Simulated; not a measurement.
System: GeSb₂Te₄, space group I-4m2 (No. 119).

The given structure:
```
CELL_PARAMETERS angstrom
-3.05836 3.05836 6.06589
3.05836 -3.05836 6.06589
3.05836 3.05836 -6.06589
ATOMIC_POSITIONS crystal
Ge 0.00000 0.00000 0.00000
Sb 0.50000 0.50000 0.00000
Sb 0.25000 0.75000 0.50000
Te 0.50348 0.00348 0.50000
Te 0.24616 0.24616 0.00000
Te 0.99652 0.49652 0.50000
Te 0.75384 0.75384 0.00000
```

Method: all atoms of one element of a crystal moved along a line, all else fixed, by plane-wave density functional theory with PAW datasets, free energies less that of the undisturbed cell; scalar-relativistic. Level: PBE, no spin polarisation.

wave cutoff 420 eV; k mesh 10×10×10; occupations Gaussian; smearing width 0.15 eV; k shift (0, 0, 0) (mesh steps); start relaxed; moved element Te; direction (0, −0.9999, −0.01379) (Cartesian unit vector).

Describe the result: the energy change against displacement. The displacement takes the values −0.100, −0.050, 0.000, 0.025, 0.075 Å.

The energy falls on both sides, so the starting structure is a maximum along this path and is unstable to this distortion. The energy change is −0.0177 eV/cell at displacement −0.100 Å and −0.0106 eV/cell at 0.075 Å; the lowest computed point is at displacement −0.100 Å (−0.0177 eV/cell), at the edge of the range, so the minimum may lie beyond it; the curve passes over a maximum at 0.000 Å (0.0000 eV/cell).

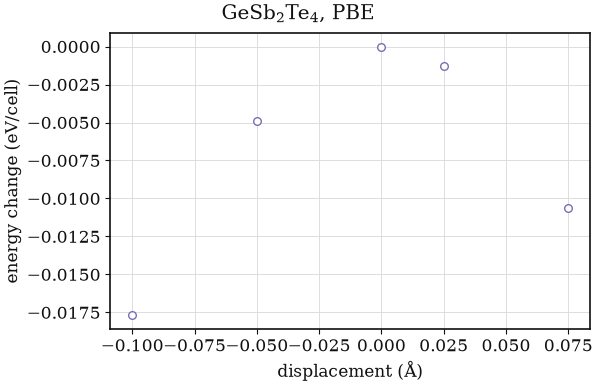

Timing: 5 of the runs behind this (PBE single point; inputs of 7 atoms) took 1.8 to 5.5 min of wall time each (median 5.1 min), on 2 threads of Intel Xeon at 2.5 GHz (Skylake/Cascade Lake). Launch command: `dft run input.yaml --threads 2 --pin off --max-ram 5120MiB --backend cpu --events-out ev --progress --plain --runs-dir out`. The hosts were shared with other jobs. The program was a development build.
